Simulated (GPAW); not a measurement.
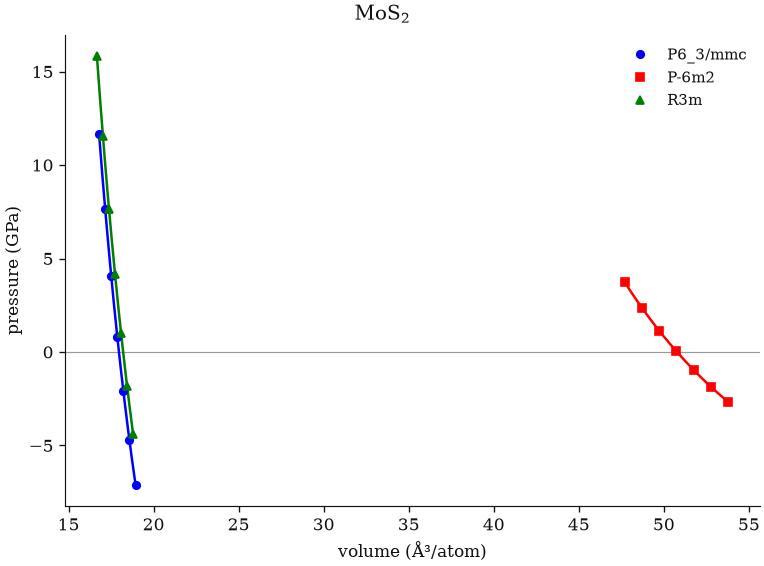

The picture above shows the pressure against volume, with one curve for each structure, for MoS₂.

Calculation (GPAW 26.7.0): PAW DFT in plane waves, on a grid or in atomic orbitals, no spin polarisation; energies at scaled volumes of the given cell, shape and fractions fixed, counted from the fit's minimum, third-order Birch-Murnaghan fit. Level: r2SCAN.

```
       setting                                 value
   occupations                           Fermi–Dirac
smearing width                               0.05 eV
    potentials  GPAW PAW data sets (gpaw data 1.2.1)
   wave cutoff                                600 eV
```

Settings that differ: P6_3/mmc: k mesh 6×6×2; P-6m2: k mesh 8×8×2; R3m: k mesh 7×7×7.

Q: Order the curves by fitted equilibrium volume, smallest first.

A: P6_3/mmc 17.974, R3m 18.220, P-6m2 50.809 Å³/atom.

Q: For P6_3/mmc: how does the pressure vary with volume?

A: It falls from 11.66 GPa at volume 16.79 Å³/atom to −7.09 GPa at 18.94 Å³/atom, and changes sign near 17.96 Å³/atom.

Q: For P-6m2: read off the course of the pressure.

A: It falls from 3.74 GPa at volume 47.69 Å³/atom to −2.66 GPa at 53.78 Å³/atom, and changes sign near 50.8 Å³/atom.

Caveats: the atomic fractions, and in a volume scan the shape, are frozen while scaling, which makes layered, chain and framework solids too stiff.

Timing: 3 timed runs behind this (r2SCAN equation of state; inputs of 3 to 6 atoms) took 2.2 to 11 min of wall time each, on 4 MPI ranks of various AMD EPYC, Arm Neoverse and Intel Xeon processors. The hosts were shared, so the times are rough.
